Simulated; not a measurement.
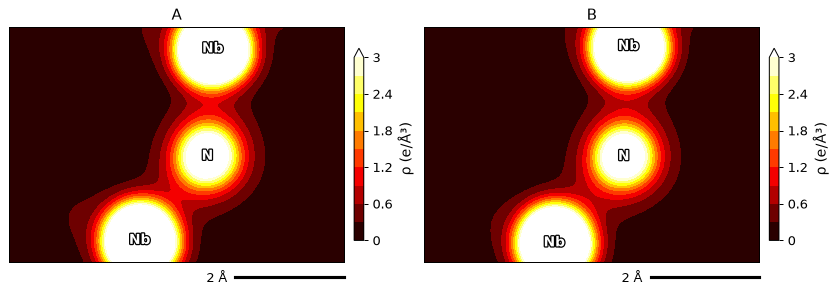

Nb3N5. The valence electron density of two cells that differ in size and shape, on the (001) plane of each (indices in the axes of the calculation cell), at one length scale and on one colour scale; one has 11.5 and the other 12.7 Å³ an atom.

Space group Cmcm; a cell that goes back to a database of computed crystals (as listed there, or changed since), not necessarily the ambient phase.

Computed with DFT PBEsol, scalar-relativistic, plane waves, PAW.

Core electrons are frozen (PAW), and the valence fields are smoothed inside the atomic spheres.

The larger cell:

```yaml
crystal:
  lattice:
    - [1.93342, -5.11796, 0.00000]
    - [1.93342, 5.11796, 0.00000]
    - [0.00000, 0.00000, 10.23598]
  atoms:
    - { symbol: Nb, position: [0.86823, 0.13177, 0.44121] }
    - { symbol: Nb, position: [0.86823, 0.13177, 0.05879] }
    - { symbol: Nb, position: [0.79693, 0.20307, 0.75000] }
    - { symbol: Nb, position: [0.20307, 0.79693, 0.25000] }
    - { symbol: Nb, position: [0.13177, 0.86823, 0.55879] }
    - { symbol: Nb, position: [0.13177, 0.86823, 0.94121] }
    - { symbol: N, position: [0.69110, 0.30890, 0.92627] }
    - { symbol: N, position: [0.95316, 0.04684, 0.62044] }
    - { symbol: N, position: [0.95316, 0.04684, 0.87956] }
    - { symbol: N, position: [0.69110, 0.30890, 0.57373] }
    - { symbol: N, position: [0.76508, 0.23492, 0.25000] }
    - { symbol: N, position: [0.04684, 0.95316, 0.37956] }
    - { symbol: N, position: [0.30890, 0.69110, 0.07373] }
    - { symbol: N, position: [0.30890, 0.69110, 0.42627] }
    - { symbol: N, position: [0.23492, 0.76508, 0.75000] }
    - { symbol: N, position: [0.04684, 0.95316, 0.12044] }
```

The smaller cell: a = 5.296 Å, b = 5.296 Å, c = 9.867 Å, α = 90.00°, β = 90.00°, γ = 138.24°.

Question: Which is the denser cell? Describe the effect of the change.

Answer: Panel A is the smaller cell, by 9 % in volume. From the larger cell to the smaller, one Nb–N contact goes from 2.03 to 1.98 Å, and the density at its midpoint from 0.88 to 0.97 e/Å³; the pressure goes from 0.0 to 27 GPa; the Kohn–Sham gap goes from 0.73 eV to 0.64 eV.

Wall time of the runs with 16 atoms in the input: PBEsol single point, 39 s; PBEsol fixed-volume relaxation, 49 s. They ran on 4 threads of AMD EPYC 9R45 (Zen 5). Launch command: `dft run input.yaml --threads 4 --pin off --max-ram 10240MiB --backend cpu --events-out ev --progress --plain --runs-dir out`. Each time covers all that its run computed. The hosts were shared, and the program was a development build.
